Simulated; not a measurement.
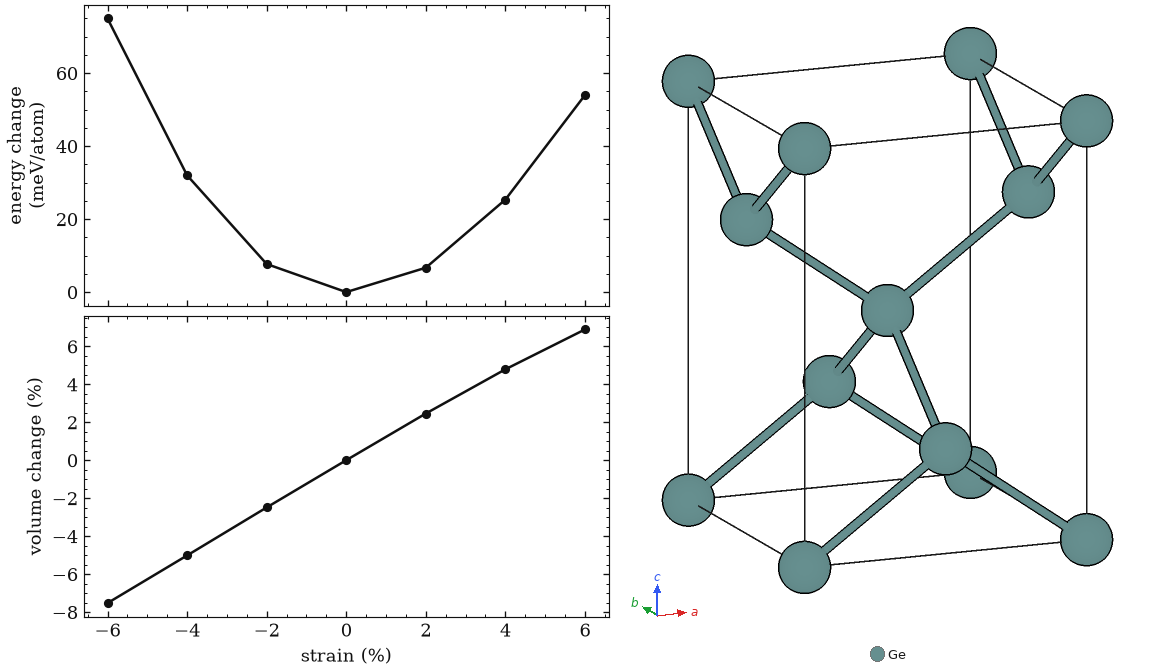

The figure shows the energy change and volume change against strain for Ge, space group Fd-3m (No. 227). The cell is drawn beside the plot.

Cell as given: a = 4.013 Å, b = 4.013 Å, c = 5.675 Å, α = 90.00°, β = 90.00°, γ = 90.00°; 4 atoms.

How it was computed, with an electronic-structure code: energy, stress and cell of a relaxed crystal along a series of strains, atoms and what the cell freedom names relaxed within the symmetry; plane waves with PAW datasets, Γ-centred k mesh; energies extrapolated to zero smearing. Level: PBEsol, no spin polarisation.

wave cutoff 420 eV; k mesh 14×14×10; occupations Gaussian; smearing width 0.1 eV; strain kind biaxial in the ab plane; cell freedom length and tilt of c free.

Tabulate the plotted points.

```csv
strain (%),energy change (meV/atom),volume change (%)
-6,74.95,-7.53
-4,31.98,-5.02
-2,7.69,-2.49
0,0.00,0.00
2,6.68,2.46
4,25.34,4.79
6,53.96,6.89
```

Caveats: a crossing between the sampled k points may be missed; the gap is small or closes, and spin-orbit coupling could change it.

Wall time of the runs with 4 atoms in the input: PBEsol single point, 33 s on one thread of Arm Neoverse V2; PBEsol cell relaxation (6 runs), 1.8 to 2.4 min each on one thread of Intel Xeon Platinum 8259CL (Skylake/Cascade Lake). Each time covers all that its run computed. The hosts were shared, and the program was a development build.
